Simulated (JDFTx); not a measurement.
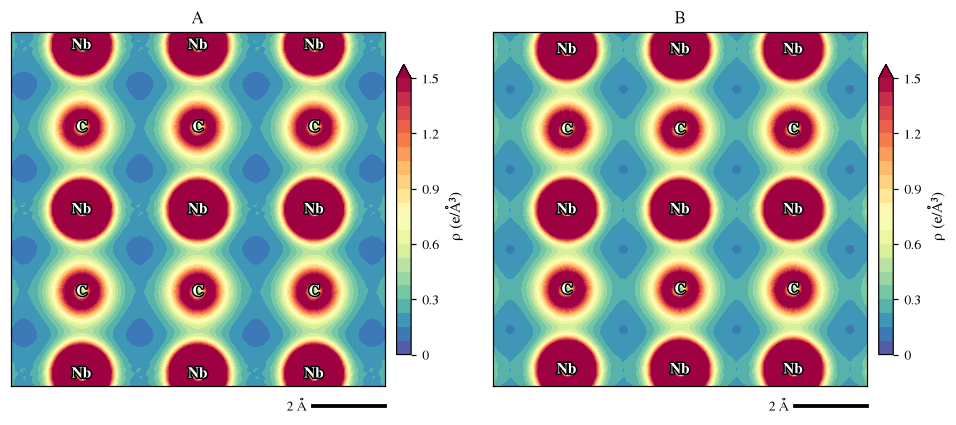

NbC. The valence electron density of two cells that differ in size, on the (011̄) plane of each (indices in the axes of the calculation cell), at one length scale and on one colour scale: A has 11.8 Å³ an atom and B 10.9.

Space group Fm-3m.

Theory: Kohn-Sham DFT of a periodic cell, PBEsol, PseudoDojo-SR-PBEsol-0.4.1-standard in JDFTx 1.7.0 (patched build).

The larger cell:

```xyz
2
Lattice="0.0000 2.2784 2.2784 2.2784 0.0000 2.2784 2.2784 2.2784 0.0000" Properties=species:S:1:pos:R:3 pbc="T T T"
Nb    0.0000    0.0000    0.0000
C     2.2784    2.2784    2.2784
```

The smaller cell: a = 3.139 Å, b = 3.139 Å, c = 3.139 Å, α = 60.00°, β = 60.00°, γ = 60.00°.

### What changes from the larger cell to the smaller?

From the larger cell to the smaller, Nb–C goes from 2.28 to 2.22 Å, and the density at its midpoint from 0.52 to 0.58 e/Å³; the pressure goes from −19 to 2.6 GPa.

Cost: of two timed runs behind this (PBEsol equation of state; inputs of 2 atoms), the shorter needed 39 s of wall time and the longer 40 s, on one thread of Intel Xeon Platinum 8488C (Sapphire Rapids). Launch command: `jdftx -c 1 -i NbC.in -o NbC.out`. The hosts were shared with other jobs.
